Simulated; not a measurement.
Consider TiAl.

```
Ti Al
1.0
     0.00000   -5.64328    4.07827
    -5.64328    0.00000   -4.07827
     5.64328    0.00000   -4.07827
Ti Al
8 8
Direct
  0.25000 0.00000 0.75000
  0.75000 0.25000 0.00000
  0.25000 0.25000 0.50000
  0.25000 0.75000 0.00000
  0.75000 0.00000 0.25000
  0.75000 0.50000 0.75000
  0.25000 0.50000 0.25000
  0.75000 0.75000 0.50000
  0.00000 0.00000 0.00000
  0.50000 0.25000 0.25000
  0.00000 0.25000 0.75000
  0.00000 0.75000 0.25000
  0.50000 0.00000 0.50000
  0.50000 0.50000 0.00000
  0.00000 0.50000 0.50000
  0.50000 0.75000 0.75000
```

Space group P4/mmm; a structure from a database of computed crystals, not necessarily the ambient phase; computed without spin polarisation.

Level of theory: DFT PBE, scalar-relativistic, plane waves, PAW.

Predict the valence pseudo-density and electron localisation function between the atoms.

Answer. Ti–Al (2.85 Å): ρ at the midpoint is about 0.2 e/Å³; the ELF is about 0.35 at the midpoint.

Does the calculation make it a metal, or give it a gap?

Answer. It has no gap at the Fermi level in this calculation.

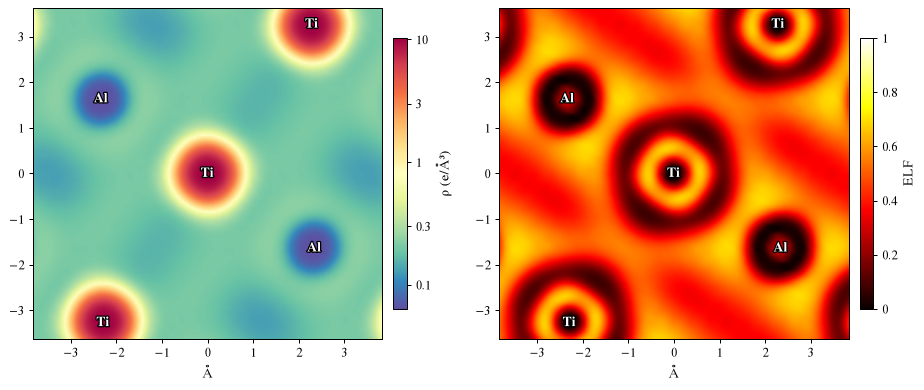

Computed valence pseudo-density and electron localisation function on the (001) plane of the calculation cell, in this order. 

Core electrons are frozen (PAW), and the valence fields are smoothed inside the atomic spheres.

Timing: a run of the PBE single point behind this (16 atoms in its input) needed 24 s on 4 threads of Intel Xeon at 2.7 GHz, with a peak memory of 1.2 GiB. Launch command: `dft run input.yaml --threads 4 --pin off --max-ram 10240MiB --backend cpu --events-out ev --progress --plain --runs-dir out`. The host was shared, so the time is rough. The program was a development build.
